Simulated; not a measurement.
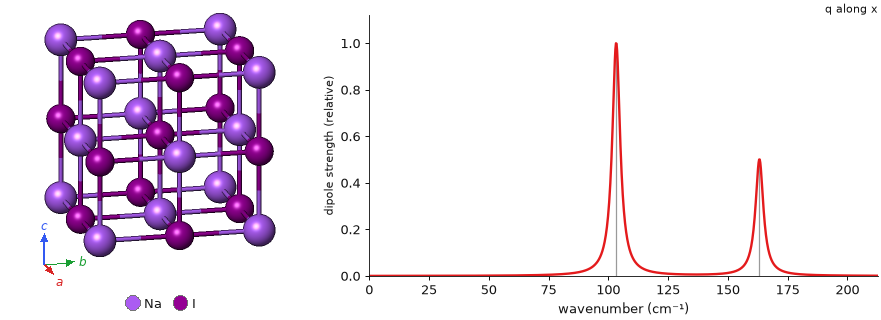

**Figure.** Polar optical modes, transverse and longitudinal, approaching the zone centre along x for NaI, space group Fm-3m (No. 225). Lines are broadened by Lorentzians of 4 cm⁻¹ full width; the spectrum is scaled to its strongest line. The conventional cell is drawn beside the plot.

The transverse (TO, twofold) lines lie at 103.3 and the longitudinal (LO) ones at 163.2 cm⁻¹, the same along x, y and z by the cubic symmetry.

Calculation: optical phonons of an insulator on the approach to the zone centre along x, y and z with the field of polar modes, imaginary frequencies are negative, field response on a mesh refined by the program; plane waves with PAW datasets. Level: PBE, no spin polarisation.

```tsv
setting	value
wave cutoff	420 eV
k mesh	6×6×6
occupations	fixed
pressure	0 GPa
```

Structure:
```xyz
2
Lattice="0.0000 3.2641 3.2641 3.2641 0.0000 3.2641 3.2641 3.2641 0.0000" Properties=species:S:1:pos:R:3 pbc="T T T"
Na    0.0000    0.0000    0.0000
I     3.2641    3.2641    3.2641
```

Input file:
```
crystal:
  lattice:
    - [0.0, 3.2640969168, 3.2640969168]
    - [3.2640969168, 0.0, 3.2640969168]
    - [3.2640969168, 3.2640969168, 0.0]
  atoms:
    - { symbol: Na, position: [0.0, 0.0, 0.0] }
    - { symbol: I, position: [0.5, 0.5, 0.5] }
basis:
  ecutwfc: 420
kpoints:
  mp_grid: { grid: [6, 6, 6] }
hamiltonian:
  xc: pbe
scf:
  occupations: { method: fixed }
output:
  eigenvalues: true
phonons:
  method: dfpt
  dielectric: true
  rigid_motions: translations
  eigenvectors: true
```

Command:
```bash
dft run input.yaml --threads 1 --pin off --max-ram 3072MiB --backend cpu --events-out ev --progress --plain --runs-dir out
```

The PBE phonon run behind this took 49 s on one thread of Intel Xeon Platinum 8259CL (Skylake/Cascade Lake), with a peak memory of 0.54 GiB. The host was shared, and the program was a development build.
